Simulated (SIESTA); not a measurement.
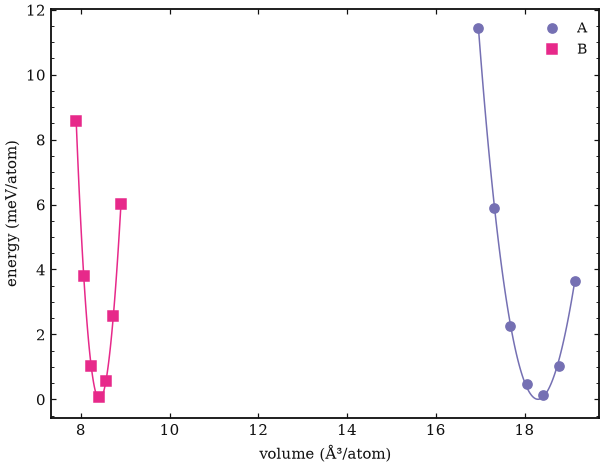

The figure compares two calculations of the energy against volume, each curve from its own zero. The first is for Li₂O, space group Fm-3m (No. 225).

The cell holds 3 atoms.

Method: DFT in numerical atomic orbitals with pseudopotentials, no spin polarisation; energies at scaled volumes of the given cell, shape and fractions fixed, counted from the fit's minimum, third-order Birch-Murnaghan fit (SIESTA 5.4.2). Level: PBE.

- k mesh: 10×10×10
- occupations: Fermi–Dirac
- smearing width: 0.05 eV
- potentials: PseudoDojo 0.4 standard, converted to PSML, two zetas on semicore shells
- program settings: basis DZP, mesh cutoff 800 Ry

In the second, O is replaced by Se on all its sites, which gives Li₂Se in the same structure. The second calculation uses k mesh 8×8×8.

Question: Which of A and B is the second calculation, and what did the change do?

Answer: A. The equilibrium volume rises from 8.42 to 18.30 Å³/atom (+117 %) and the bulk modulus falls from 75.8 to 33.2 GPa (−56 %).

For both, limits of the calculation: mulliken charges of long orbitals.

V0 and the bulk modulus come from third-order Birch–Murnaghan fits.

Time and hardware: of two timed runs behind this (PBE equation of state; inputs of 3 atoms), the shorter took 5 min of wall time and the longer 7.5 min, on one thread of Arm Neoverse V1. The hosts were shared with other jobs.
